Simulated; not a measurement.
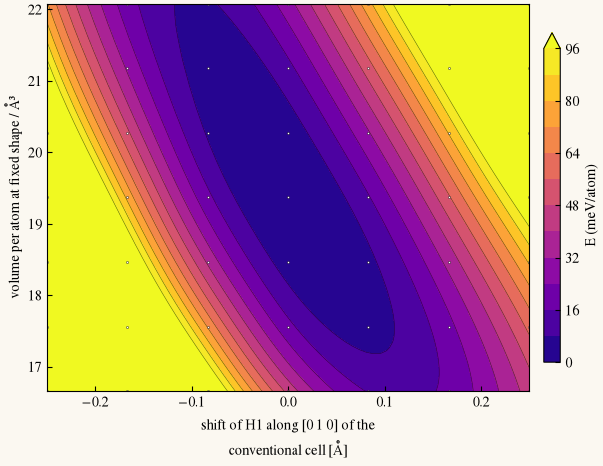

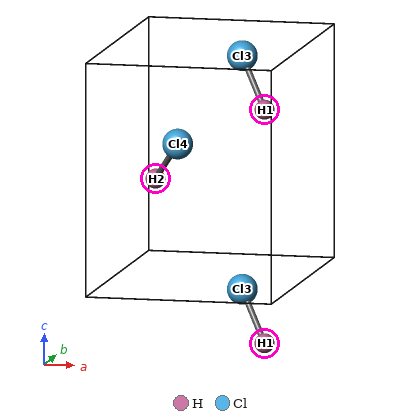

Energy landscape of HCl (Cmc2_1, No. 36; 4 atoms in the cell). The energy is mapped over a free internal coordinate and the cell. First axis: shift of H1 along [0 1 0] of the conventional cell, Cartesian (0 −1 0), its symmetry partners moved as symmetry demands (measured in the relaxed cell). Second axis: volume per atom at fixed shape. Nothing is relaxed (all other coordinates fixed). The scan uses a 7 × 7 grid. Points are written as (first, second). Energies: meV/atom, counted from the lowest grid point. Method: DFT PBE+D3(BJ), scalar-relativistic, plane waves, PAW. Settings: cutoff 520 eV, k-mesh 6×6×6, gaussian smearing 0.05 eV, no spin polarisation.

Drawn: filled contours, dots at the grid points, one colour for all values above the top of the scale. Between grid points the surface is interpolated. The second picture is the structure at the lowest point

Question: Summarise what can be read from the map.

Answer: The lowest grid point is at (0.000 Å, 19.37 Å³). The highest grid point, (−0.250 Å, 16.66 Å³), lies 422 meV/atom above the lowest. The gap on the k-mesh is 5.9 eV at the lowest point and runs from 4.7 to 6.8 eV over the map.

Each point was launched as `dft run input.yaml --threads 1 --pin off --max-ram 2048MiB --backend cpu --events-out ev --progress --plain --runs-dir out`. The whole map (49 points run) took 5.6 min on 1 thread of Arm Neoverse V1 (shared host).
